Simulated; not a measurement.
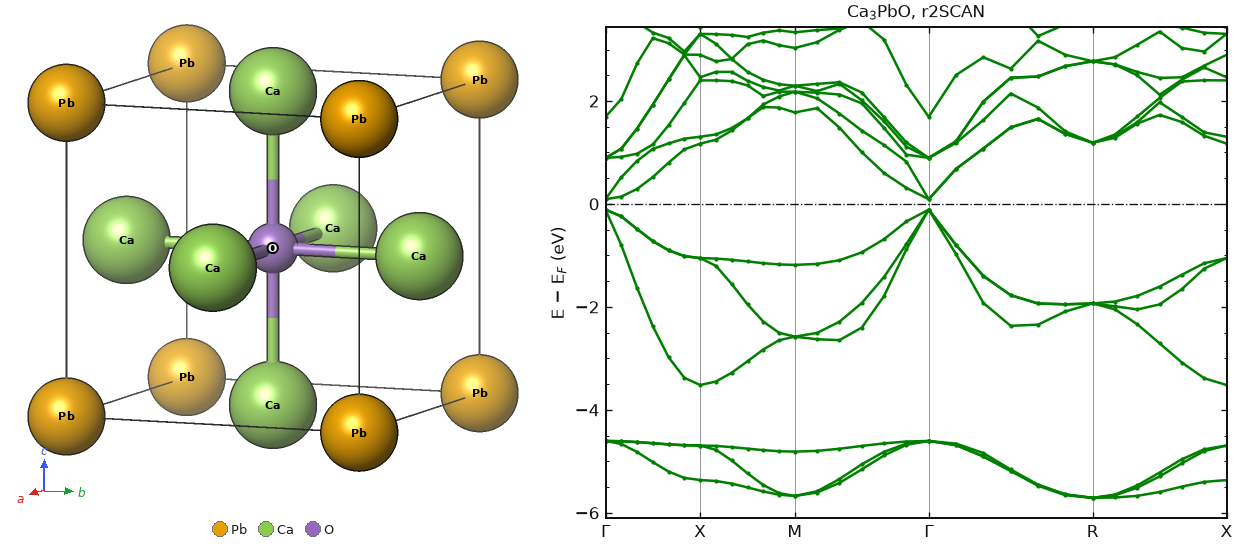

Band structure of cubic antiperovskite-type Ca$_{3}$PbO, space group Pm-3m, 5 atoms in the cell (cubic a = 4.847 Å), beside the structure. Method: r2SCAN, all-electron LAPW, no spin polarisation, no spin-orbit coupling, 6×6×6 k mesh. Energies are counted from the Fermi level. The path has few k points, so lines between them are rough.

A semiconductor. The gap along this path is 0.20 eV and direct: both edges lie at Γ. Three bands meet at the valence-band top at Γ: it is triply degenerate (spin aside). The top valence band spans 1.8 eV and the lowest conduction band 1.8 eV. The direct gaps are 3.12 eV at R, 2.22 eV at X and 2.96 eV at M.

Spin-orbit coupling is left out, which matters for Pb and can close so small a gap.

Time and hardware: the r2SCAN band structure behind this (5 atoms in its input) needed 66 s of wall time on 4 threads of Intel Xeon at 2.5 GHz (Skylake/Cascade Lake), with a peak memory of 0.58 GiB. The host was shared with other jobs. The program was a development build.
